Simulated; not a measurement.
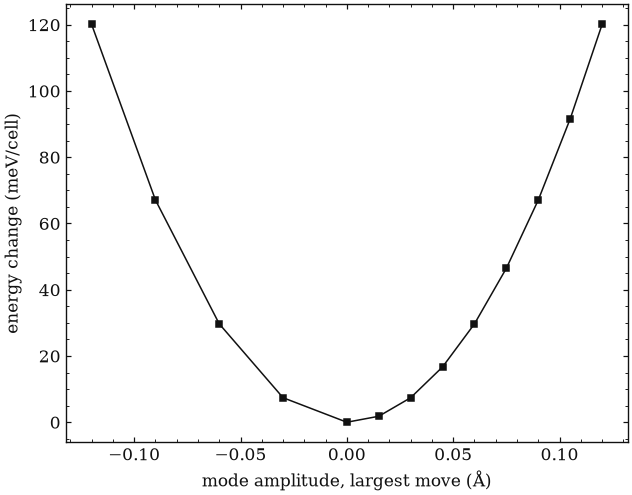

Plotted: energy change against mode amplitude for CaF₂, space group Fm-3m (No. 225).

Structure:
```xyz
3
Lattice="0.0000 2.7313 2.7313 2.7313 0.0000 2.7313 2.7313 2.7313 0.0000" Properties=species:S:1:pos:R:3 pbc="T T T"
Ca    0.0000    0.0000    0.0000
F     1.3656    1.3656    1.3656
F     4.0969    4.0969    4.0969
```

Displacement pattern for amplitude 1 (x, y, z for each atom, in the order of the cell):
| atom | x | y | z |
| --- | --- | --- | --- |
| Ca1 | −0.95 | 0.00 | 0.00 |
| F2 | 1.00 | 0.00 | 0.00 |
| F3 | 1.00 | 0.00 | 0.00 |

Computed with an electronic-structure code: a normal mode of the cell frozen into a crystal at growing amplitude, by plane-wave density functional theory with PAW datasets, free energies less that of the undisturbed cell, pressure positive in compression; scalar-relativistic. Level: PBE, no spin polarisation.

wave cutoff 420 eV; k mesh 8×8×8; occupations Gaussian; smearing width 0.05 eV; k shift (0, 0, 0) (mesh steps); start as given.

The points at mode amplitude −0.09, −0.03, 0.06 and 0.12 follow from computed ones by symmetry.

From this curve and the settings, what does the calculation give for the force along the mode, pressure and gap on the k mesh at the same points?

The force along the mode falls from 2.03 eV/Å at mode amplitude −0.120 Å to −2.03 eV/Å at 0.120 Å, and changes sign near 0.000 Å. The pressure goes from 4.354 GPa at mode amplitude −0.120 Å to 4.354 GPa at 0.120 Å, not monotonically, with a low of 2.181 GPa at 0.000 Å. The gap on the k mesh stays open and runs from 7.216 eV at mode amplitude −0.120 Å to 7.216 eV at 0.120 Å, with its largest value, 7.299 eV, at 0.000 Å.

```tsv
mode amplitude, largest move (Å)	force along the mode (eV/Å)	pressure (GPa)	gap on the k mesh (eV)
-0.120	2.03	4.354	7.216
-0.090	1.50	3.407	7.247
-0.060	0.99	2.727	7.273
-0.030	0.49	2.317	7.292
0.000	0.00	2.181	7.299
0.015	-0.25	2.215	7.297
0.030	-0.49	2.317	7.292
0.045	-0.74	2.488	7.284
0.060	-0.99	2.727	7.273
0.075	-1.25	3.033	7.261
0.090	-1.50	3.407	7.247
0.105	-1.76	3.847	7.232
0.120	-2.03	4.354	7.216
```

Limits of the calculation: reference crystal is not relaxed.

Run times: 9 of the runs behind this (PBE single point; inputs of 3 atoms) took 0.82 to 1.5 s of wall time each (median 0.84 s), on 1 to 2 threads of Arm Neoverse V1 or Intel Xeon 6975P-C (Granite Rapids). Launch command of the longest: `dft run input.yaml --threads 1 --pin off --max-ram 2560MiB --backend cpu --events-out ev --progress --plain --runs-dir out`. The hosts were shared with other jobs. The program was a development build.
